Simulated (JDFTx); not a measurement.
**MnS: geometry relaxation (part 2 of 2)**

Continued. System: MnS (2 atoms in the cell). Method: Kohn-Sham DFT of a periodic cell, PBE with D2, PseudoDojo-SR-PBE-0.5-standard, spin-polarised (JDFTx 1.7.0 (patched build)); cutoff 1306.15 eV, 4×4×4 k-mesh, fermi-dirac of 0.05 eV, collinear spins. The structure derives from an entry of the Crystallography Open Database.

Geometry of the input (Å; fractional positions):
```
0.0000  2.6045  2.6045
2.6045  0.0000  2.6045
2.6045  2.6045  0.0000
Mn 0.0000  0.0000  0.0000
S  0.5000  0.5000  0.5000
```

**The program's output, continued**
```
# Energy components:
   Eewald =      -73.2820357243735430
       EH =       34.6848378741756989
     Eloc =     -106.4831098488153458
      Enl =       -5.9528798070839759
     EvdW =       -0.0208120207995557
      Exc =      -21.5533564113461971
 Exc_core =        5.7625320245807128
       KE =       52.6245351323537562
-------------------------------------
     Etot =     -114.2202887813084402
       TS =        0.0005309295465360
-------------------------------------
        F =     -114.2208197108549825

LatticeMinimize: Iter:   2  F: -114.220819710854983  |grad|_K:  2.426e-03  alpha:  1.000e+00  linmin: -1.000e+00

#--- Lowdin population analysis ---
# oxidation-state Mn +0.930
# magnetic-moments Mn +4.186
# oxidation-state S -0.767
# magnetic-moments S +0.167

-------- Electronic minimization -----------
Will mix electronic density at each iteration.
	FillingsUpdate:  mu: +0.444846171  nElectrons: 21.000000  magneticMoment: [ Abs: 4.28292  Tot: +4.28060 ]
	FillingsUpdate:  mu: +0.457414995  nElectrons: 21.000000  magneticMoment: [ Abs: 4.37741  Tot: +4.37507 ]
SCF: Cycle:  0   F: -114.220722904250280   dF: -2.887e-05   |Residual|: 8.173e-03   |deigs|: 4.408e-04
	FillingsUpdate:  mu: +0.455522394  nElectrons: 21.000000  magneticMoment: [ Abs: 4.37732  Tot: +4.37496 ]
SCF: Cycle:  1   F: -114.220811922419799   dF: -8.902e-05   |Residual|: 3.536e-03   |deigs|: 2.145e-03
	FillingsUpdate:  mu: +0.456007294  nElectrons: 21.000000  magneticMoment: [ Abs: 4.37694  Tot: +4.37492 ]
SCF: Cycle:  2   F: -114.220821318996855   dF: -9.397e-06   |Residual|: 7.751e-04   |deigs|: 6.080e-04
	FillingsUpdate:  mu: +0.456083517  nElectrons: 21.000000  magneticMoment: [ Abs: 4.37683  Tot: +4.37492 ]
SCF: Cycle:  3   F: -114.220821619662019   dF: -3.007e-07   |Residual|: 2.027e-04   |deigs|: 1.485e-04
	FillingsUpdate:  mu: +0.456063270  nElectrons: 21.000000  magneticMoment: [ Abs: 4.37685  Tot: +4.37492 ]
SCF: Cycle:  4   F: -114.220821672111200   dF: -5.245e-08   |Residual|: 9.483e-05   |deigs|: 8.256e-05
	FillingsUpdate:  mu: +0.456055370  nElectrons: 21.000000  magneticMoment: [ Abs: 4.37685  Tot: +4.37492 ]
SCF: Cycle:  5   F: -114.220821677678586   dF: -5.567e-09   |Residual|: 4.673e-05   |deigs|: 7.324e-05
	FillingsUpdate:  mu: +0.456052773  nElectrons: 21.000000  magneticMoment: [ Abs: 4.37684  Tot: +4.37492 ]
SCF: Cycle:  6   F: -114.220821678681929   dF: -1.003e-09   |Residual|: 1.648e-05   |deigs|: 7.645e-05
	FillingsUpdate:  mu: +0.456054324  nElectrons: 21.000000  magneticMoment: [ Abs: 4.37685  Tot: +4.37492 ]
SCF: Cycle:  7   F: -114.220821679113271   dF: -4.313e-10   |Residual|: 3.038e-06   |deigs|: 8.140e-05
	FillingsUpdate:  mu: +0.456054483  nElectrons: 21.000000  magneticMoment: [ Abs: 4.37685  Tot: +4.37492 ]
SCF: Cycle:  8   F: -114.220821679229346   dF: -1.161e-10   |Residual|: 2.319e-06   |deigs|: 7.800e-05
SCF: Converged (|Delta E|<1.000000e-09 for 2 iters).

Setting wave functions to eigenvectors of Hamiltonian
# Lattice vectors:
R =
[            0      4.71706      4.71706  ]
[      4.71706            0      4.71706  ]
[      4.71706      4.71706            0  ]
unit cell volume = 209.915

# Strain tensor in Cartesian coordinates:
[    -0.041597            0            0  ]
[            0    -0.041597            0  ]
[            0            0    -0.041597  ]

# Stress tensor in Cartesian coordinates [Eh/a0^3]:
[ -4.14781e-05            0            0  ]
[            0 -4.14781e-05            0  ]
[            0            0 -4.14781e-05  ]

# Ionic positions in lattice coordinates:
ion Mn   0.000000000000000  -0.000000000000000  -0.000000000000000 1
ion S   0.500000000000000   0.500000000000000   0.500000000000000 1

# Forces in Cartesian coordinates:
force Mn  -0.000000000000000   0.000000000000000  -0.000000000000000 1
force S   0.000000000000000  -0.000000000000000   0.000000000000000 1

# Energy components:
   Eewald =      -73.8172184932849405
       EH =       34.3997112038242179
     Eloc =     -105.6811382579671346
      Enl =       -5.9453184992854959
     EvdW =       -0.0214371645598209
      Exc =      -21.5651367434727206
 Exc_core =        5.7625318013525995
       KE =       52.6477102868090157
-------------------------------------
     Etot =     -114.2202958665842658
       TS =        0.0005258126450817
-------------------------------------
        F =     -114.2208216792293456

LatticeMinimize: Iter:   3  F: -114.220821679229346  |grad|_K:  2.432e-03  alpha:  1.000e+00  linmin:  1.000e+00

#--- Lowdin population analysis ---
# oxidation-state Mn +0.923
# magnetic-moments Mn +4.170
# oxidation-state S -0.757
# magnetic-moments S +0.181

-------- Electronic minimization -----------
Will mix electronic density at each iteration.
	FillingsUpdate:  mu: +0.456054483  nElectrons: 21.000000  magneticMoment: [ Abs: 4.42337  Tot: +4.42142 ]
	FillingsUpdate:  mu: +0.449950345  nElectrons: 21.000000  magneticMoment: [ Abs: 4.37686  Tot: +4.37492 ]
SCF: Cycle:  0   F: -114.220845613416685   dF: -7.224e-06   |Residual|: 3.871e-03   |deigs|: 3.473e-04
	FillingsUpdate:  mu: +0.450858150  nElectrons: 21.000000  magneticMoment: [ Abs: 4.37690  Tot: +4.37497 ]
SCF: Cycle:  1   F: -114.220865807470020   dF: -2.019e-05   |Residual|: 1.679e-03   |deigs|: 1.038e-03
	FillingsUpdate:  mu: +0.450625133  nElectrons: 21.000000  magneticMoment: [ Abs: 4.37707  Tot: +4.37498 ]
SCF: Cycle:  2   F: -114.220867964622073   dF: -2.157e-06   |Residual|: 3.760e-04   |deigs|: 3.003e-04
	FillingsUpdate:  mu: +0.450587558  nElectrons: 21.000000  magneticMoment: [ Abs: 4.37713  Tot: +4.37499 ]
SCF: Cycle:  3   F: -114.220868036363981   dF: -7.174e-08   |Residual|: 1.008e-04   |deigs|: 8.247e-05
	FillingsUpdate:  mu: +0.450598075  nElectrons: 21.000000  magneticMoment: [ Abs: 4.37712  Tot: +4.37499 ]
SCF: Cycle:  4   F: -114.220868049503736   dF: -1.314e-08   |Residual|: 4.673e-05   |deigs|: 4.124e-05
	FillingsUpdate:  mu: +0.450602149  nElectrons: 21.000000  magneticMoment: [ Abs: 4.37712  Tot: +4.37499 ]
SCF: Cycle:  5   F: -114.220868050849660   dF: -1.346e-09   |Residual|: 2.167e-05   |deigs|: 2.500e-05
	FillingsUpdate:  mu: +0.450603003  nElectrons: 21.000000  magneticMoment: [ Abs: 4.37712  Tot: +4.37499 ]
SCF: Cycle:  6   F: -114.220868051095238   dF: -2.456e-10   |Residual|: 7.862e-06   |deigs|: 2.170e-05
	FillingsUpdate:  mu: +0.450602243  nElectrons: 21.000000  magneticMoment: [ Abs: 4.37712  Tot: +4.37499 ]
SCF: Cycle:  7   F: -114.220868051209365   dF: -1.141e-10   |Residual|: 1.557e-06   |deigs|: 1.960e-05
SCF: Converged (|Delta E|<1.000000e-09 for 2 iters).

Setting wave functions to eigenvectors of Hamiltonian
# Lattice vectors:
R =
[            0      4.73371      4.73371  ]
[      4.73371            0      4.73371  ]
[      4.73371      4.73371            0  ]
unit cell volume = 212.147

# Strain tensor in Cartesian coordinates:
[   -0.0382133            0            0  ]
[            0   -0.0382133            0  ]
[            0            0   -0.0382133  ]

# Stress tensor in Cartesian coordinates [Eh/a0^3]:
[ -6.59353e-07            0            0  ]
[            0 -6.59353e-07            0  ]
[            0            0 -6.59353e-07  ]

# Ionic positions in lattice coordinates:
ion Mn   0.000000000000000  -0.000000000000000  -0.000000000000000 1
ion S   0.500000000000000   0.500000000000000   0.500000000000000 1

# Forces in Cartesian coordinates:
force Mn  -0.000000000000000   0.000000000000000  -0.000000000000000 1
force S  -0.000000000000000   0.000000000000000   0.000000000000000 1

# Energy components:
   Eewald =      -73.5575164332239240
       EH =       34.5377538755492424
     Eloc =     -106.0698816656899339
      Enl =       -5.9489764279960093
     EvdW =       -0.0211344547528438
      Exc =      -21.5593793978591108
 Exc_core =        5.7625318798561196
       KE =       52.6362626243233080
-------------------------------------
     Etot =     -114.2203399997931683
       TS =        0.0005280514161940
-------------------------------------
        F =     -114.2208680512093650

LatticeMinimize: Iter:   4  F: -114.220868051209365  |grad|_K:  3.907e-05  alpha:  1.000e+00  linmin: -1.000e+00

#--- Lowdin population analysis ---
# oxidation-state Mn +0.927
# magnetic-moments Mn +4.178
# oxidation-state S -0.762
# magnetic-moments S +0.174

-------- Electronic minimization -----------
Will mix electronic density at each iteration.
	FillingsUpdate:  mu: +0.450602243  nElectrons: 21.000000  magneticMoment: [ Abs: 4.37784  Tot: +4.37571 ]
	FillingsUpdate:  mu: +0.450507406  nElectrons: 21.000000  magneticMoment: [ Abs: 4.37712  Tot: +4.37499 ]
SCF: Cycle:  0   F: -114.220868058191314   dF: -1.680e-09   |Residual|: 5.172e-05   |deigs|: 1.616e-05
	FillingsUpdate:  mu: +0.450519897  nElectrons: 21.000000  magneticMoment: [ Abs: 4.37712  Tot: +4.37499 ]
SCF: Cycle:  1   F: -114.220868063554207   dF: -5.363e-09   |Residual|: 1.685e-05   |deigs|: 4.306e-04
	FillingsUpdate:  mu: +0.450517667  nElectrons: 21.000000  magneticMoment: [ Abs: 4.37712  Tot: +4.37499 ]
SCF: Cycle:  2   F: -114.220868063774162   dF: -2.200e-10   |Residual|: 5.567e-06   |deigs|: 1.199e-04
	FillingsUpdate:  mu: +0.450517838  nElectrons: 21.000000  magneticMoment: [ Abs: 4.37713  Tot: +4.37499 ]
SCF: Cycle:  3   F: -114.220868063805867   dF: -3.170e-11   |Residual|: 1.625e-06   |deigs|: 1.471e-05
SCF: Converged (|Delta E|<1.000000e-09 for 2 iters).

Setting wave functions to eigenvectors of Hamiltonian
# Lattice vectors:
R =
[            0      4.73397      4.73397  ]
[      4.73397            0      4.73397  ]
[      4.73397      4.73397            0  ]
unit cell volume = 212.181

# Strain tensor in Cartesian coordinates:
[   -0.0381606            0            0  ]
[            0   -0.0381606            0  ]
[            0            0   -0.0381606  ]

# Stress tensor in Cartesian coordinates [Eh/a0^3]:
[  -3.2458e-08            0            0  ]
[            0  -3.2458e-08            0  ]
[            0            0  -3.2458e-08  ]

# Ionic positions in lattice coordinates:
ion Mn   0.000000000000000  -0.000000000000000  -0.000000000000000 1
ion S   0.500000000000000   0.500000000000000   0.500000000000000 1

# Forces in Cartesian coordinates:
force Mn  -0.000000000000000   0.000000000000000   0.000000000000000 1
force S   0.000000000000000   0.000000000000000  -0.000000000000000 1

# Energy components:
   Eewald =      -73.5534880075545203
       EH =       34.5399076219605163
     Eloc =     -106.0759327836719592
      Enl =       -5.9490386169881360
     EvdW =       -0.0211297485576182
      Exc =      -21.5592925331402903
 Exc_core =        5.7625318806296466
       KE =       52.6361022130109006
-------------------------------------
     Etot =     -114.2203399743114574
       TS =        0.0005280894944054
-------------------------------------
        F =     -114.2208680638058667

LatticeMinimize: Iter:   5  F: -114.220868063805867  |grad|_K:  1.924e-06  alpha:  1.000e+00  linmin: -1.000e+00

#--- Lowdin population analysis ---
# oxidation-state Mn +0.927
# magnetic-moments Mn +4.178
# oxidation-state S -0.762
# magnetic-moments S +0.174

-------- Electronic minimization -----------
Will mix electronic density at each iteration.
	FillingsUpdate:  mu: +0.450517838  nElectrons: 21.000000  magneticMoment: [ Abs: 4.37716  Tot: +4.37502 ]
	FillingsUpdate:  mu: +0.450513341  nElectrons: 21.000000  magneticMoment: [ Abs: 4.37713  Tot: +4.37499 ]
SCF: Cycle:  0   F: -114.220868063849352   dF: +1.847e-12   |Residual|: 2.021e-06   |deigs|: 7.563e-06
	FillingsUpdate:  mu: +0.450513835  nElectrons: 21.000000  magneticMoment: [ Abs: 4.37713  Tot: +4.37499 ]
SCF: Cycle:  1   F: -114.220868063873795   dF: -2.444e-11   |Residual|: 9.617e-07   |deigs|: 1.050e-04
	FillingsUpdate:  mu: +0.450513951  nElectrons: 21.000000  magneticMoment: [ Abs: 4.37713  Tot: +4.37499 ]
SCF: Cycle:  2   F: -114.220868063875812   dF: -2.018e-12   |Residual|: 3.442e-07   |deigs|: 3.717e-05
SCF: Converged (|Delta E|<1.000000e-09 for 2 iters).

Setting wave functions to eigenvectors of Hamiltonian
LatticeMinimize: 	Wolfe criterion not satisfied: alpha: 1  (E-E0)/|gdotd0|: -1.28708  gdotd/gdotd0: 1.00278 (taking cubic step)

-------- Electronic minimization -----------
Will mix electronic density at each iteration.
	FillingsUpdate:  mu: +0.450513951  nElectrons: 21.000000  magneticMoment: [ Abs: 4.37714  Tot: +4.37500 ]
	FillingsUpdate:  mu: +0.450511955  nElectrons: 21.000000  magneticMoment: [ Abs: 4.37713  Tot: +4.37499 ]
SCF: Cycle:  0   F: -114.220868063883188   dF: +9.095e-13   |Residual|: 1.133e-06   |deigs|: 2.741e-06
	FillingsUpdate:  mu: +0.450512252  nElectrons: 21.000000  magneticMoment: [ Abs: 4.37713  Tot: +4.37499 ]
SCF: Cycle:  1   F: -114.220868063889185   dF: -5.997e-12   |Residual|: 2.988e-07   |deigs|: 3.777e-06
	FillingsUpdate:  mu: +0.450512254  nElectrons: 21.000000  magneticMoment: [ Abs: 4.37713  Tot: +4.37499 ]
SCF: Cycle:  2   F: -114.220868063887366   dF: +1.819e-12   |Residual|: 1.175e-07   |deigs|: 1.217e-06
	FillingsUpdate:  mu: +0.450512253  nElectrons: 21.000000  magneticMoment: [ Abs: 4.37713  Tot: +4.37499 ]
SCF: Cycle:  3   F: -114.220868063889455   dF: -2.089e-12   |Residual|: 4.138e-08   |deigs|: 6.251e-07
	FillingsUpdate:  mu: +0.450512255  nElectrons: 21.000000  magneticMoment: [ Abs: 4.37713  Tot: +4.37499 ]
SCF: Cycle:  4   F: -114.220868063890435   dF: -9.805e-13   |Residual|: 2.057e-08   |deigs|: 5.443e-07
SCF: Converged (|Delta E|<1.000000e-09 for 2 iters).

Setting wave functions to eigenvectors of Hamiltonian
# Lattice vectors:
R =
[            0      4.73399      4.73399  ]
[      4.73399            0      4.73399  ]
[      4.73399      4.73399            0  ]
unit cell volume = 212.184

# Strain tensor in Cartesian coordinates:
[    -0.038157            0            0  ]
[            0    -0.038157            0  ]
[            0            0    -0.038157  ]

# Stress tensor in Cartesian coordinates [Eh/a0^3]:
[ -1.25348e-08            0            0  ]
[            0 -1.25348e-08            0  ]
[            0            0 -1.25348e-08  ]

# Ionic positions in lattice coordinates:
ion Mn   0.000000000000000  -0.000000000000000  -0.000000000000000 1
ion S   0.500000000000000   0.500000000000000   0.500000000000000 1

# Forces in Cartesian coordinates:
force Mn   0.000000000000000   0.000000000000000  -0.000000000000000 1
force S  -0.000000000000000   0.000000000000000  -0.000000000000000 1

# Energy components:
   Eewald =      -73.5532144166454458
       EH =       34.5400560166137609
     Eloc =     -106.0763476870146889
      Enl =       -5.9490455315909569
     EvdW =       -0.0211294289252441
      Exc =      -21.5592871716765622
 Exc_core =        5.7625318806789094
       KE =       52.6360963665215991
-------------------------------------
     Etot =     -114.2203399720386301
       TS =        0.0005280918517988
-------------------------------------
        F =     -114.2208680638904355

LatticeMinimize: Iter:   6  F: -114.220868063890435  |grad|_K:  7.429e-07  alpha:  1.414e+00  linmin: -1.000e+00
LatticeMinimize: Converged (|Delta F|<1.000000e-06 for 2 iters).

#--- Lowdin population analysis ---
# oxidation-state Mn +0.927
# magnetic-moments Mn +4.178
# oxidation-state S -0.762
# magnetic-moments S +0.174

Dumping 'run.eigStats' ...
	eMin: -2.552286 at state 0 ( [ +0.000000 +0.000000 +0.000000 ] spin 1 )
	HOMO: +0.448482 at state 8 ( [ +0.000000 +0.000000 +0.000000 ] spin -1 )
	mu  : +0.450512
	LUMO: +0.451732 at state 12 ( [ +0.000000 +0.250000 +0.500000 ] spin -1 )
	eMax: +1.008665 at state 15 ( [ +0.250000 +0.500000 -0.250000 ] spin -1 )
	HOMO-LUMO gap: +0.003250
	Optical gap  : +0.003693 at state 8 ( [ +0.000000 +0.000000 +0.000000 ] spin -1 )
Done!
```

**Trajectory as extended XYZ (Å, eV, eV/Å), 7 frames, from step=0 to step=6**
```
2
Lattice="0.0000 2.6045 2.6045 2.6045 0.0000 2.6045 2.6045 2.6045 0.0000" Properties=species:S:1:pos:R:3:forces:R:3 step=0 energy=-3108.00502
Mn    0.0000    0.0000    0.0000    0.0000   0.0000   0.0000
S     2.6045    2.6045    2.6045    0.0000   0.0000   0.0000
2
Lattice="0.0000 2.5946 2.5946 2.5946 0.0000 2.5946 2.5946 2.5946 0.0000" Properties=species:S:1:pos:R:3:forces:R:3 step=1 energy=-3108.01945
Mn    0.0000    0.0000    0.0000    0.0000   0.0000   0.0000
S     2.5946    2.5946    2.5946    0.0000   0.0000   0.0000
2
Lattice="0.0000 2.5144 2.5144 2.5144 0.0000 2.5144 2.5144 2.5144 0.0000" Properties=species:S:1:pos:R:3:forces:R:3 step=2 energy=-3108.10684
Mn    0.0000    0.0000    0.0000    0.0000   0.0000   0.0000
S     2.5144    2.5144    2.5144    0.0000   0.0000   0.0000
2
Lattice="0.0000 2.4962 2.4962 2.4962 0.0000 2.4962 2.4962 2.4962 0.0000" Properties=species:S:1:pos:R:3:forces:R:3 step=3 energy=-3108.10690
Mn    0.0000    0.0000    0.0000    0.0000   0.0000   0.0000
S     2.4962    2.4962    2.4962    0.0000   0.0000   0.0000
2
Lattice="0.0000 2.5050 2.5050 2.5050 0.0000 2.5050 2.5050 2.5050 0.0000" Properties=species:S:1:pos:R:3:forces:R:3 step=4 energy=-3108.10816
Mn    0.0000    0.0000    0.0000    0.0000   0.0000   0.0000
S     2.5050    2.5050    2.5050    0.0000   0.0000   0.0000
2
Lattice="0.0000 2.5051 2.5051 2.5051 0.0000 2.5051 2.5051 2.5051 0.0000" Properties=species:S:1:pos:R:3:forces:R:3 step=5 energy=-3108.10816
Mn    0.0000    0.0000    0.0000    0.0000   0.0000   0.0000
S     2.5051    2.5051    2.5051    0.0000   0.0000   0.0000
2
Lattice="0.0000 2.5051 2.5051 2.5051 0.0000 2.5051 2.5051 2.5051 0.0000" Properties=species:S:1:pos:R:3:forces:R:3 step=6 energy=-3108.10816
Mn    0.0000    0.0000    0.0000    0.0000   0.0000   0.0000
S     2.5051    2.5051    2.5051    0.0000   0.0000   0.0000
```

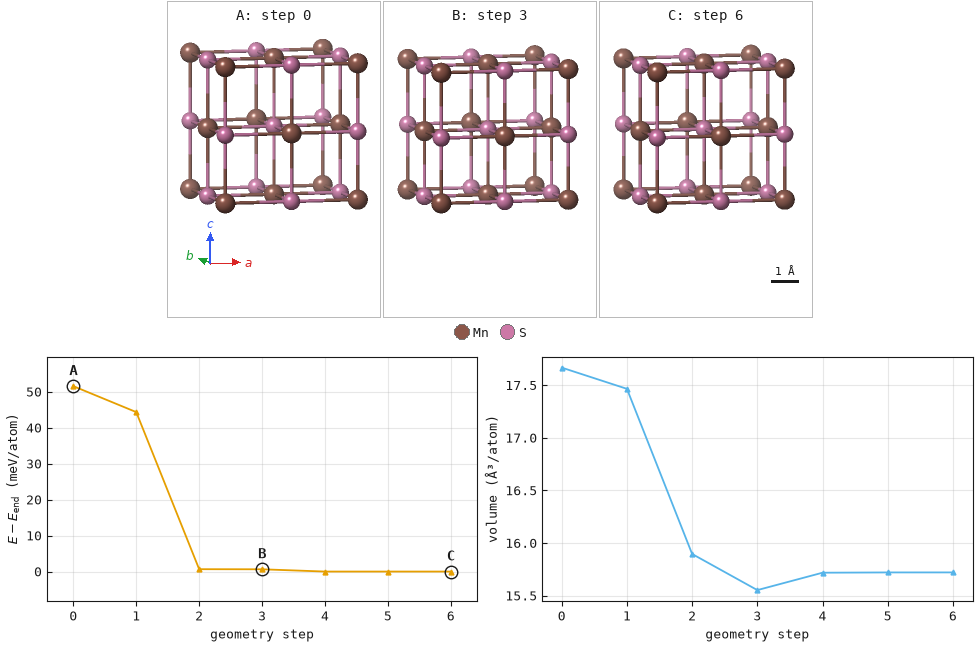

**Figure 1.** Frames of the relaxation (ball-and-stick view of the cell 4 times as large as that of the calculation, set on its symmetry axes, seen slightly off an axis) above the curves, on which the letters mark them (steps are counted from 0).

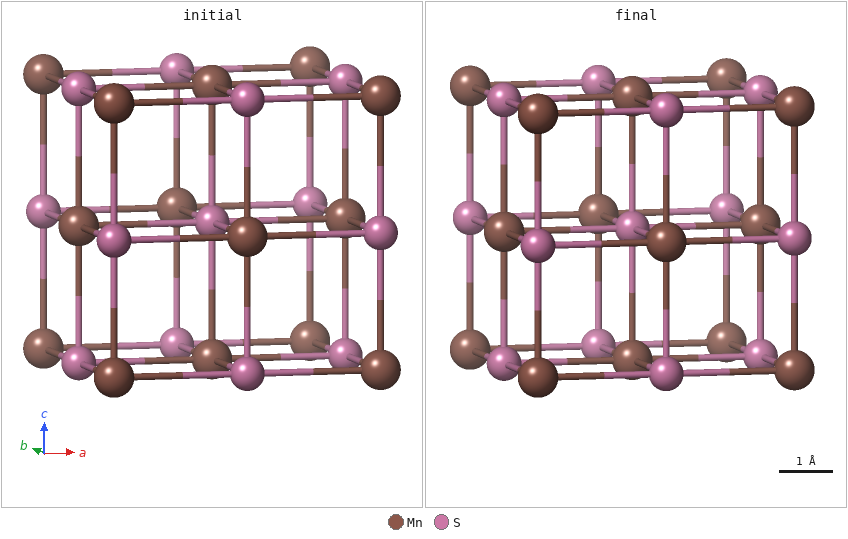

**Figure 2.** Before (left) and after (right) the relaxation, at one scale (ball-and-stick view of the cell 4 times as large as that of the calculation, set on its symmetry axes, seen slightly off an axis). Over 6 geometry steps the energy falls by 51.6 meV per atom. All forces vanish by symmetry, so only the cell relaxes. The atoms keep their places relative to the cell (all moves are under 0.005 Å). Cell: a = b = c 5.209 → 5.010 Å (−3.8 %). Volume −11.0 %. Among the contacts that change: Mn1–S2 2.604 → 2.505 Å. The space group stays Fm-3m (No. 225). (Atoms are counted from 1 in the order of the input.)

The command was `jdftx -c 1 -i MnS.in -o MnS.out`.
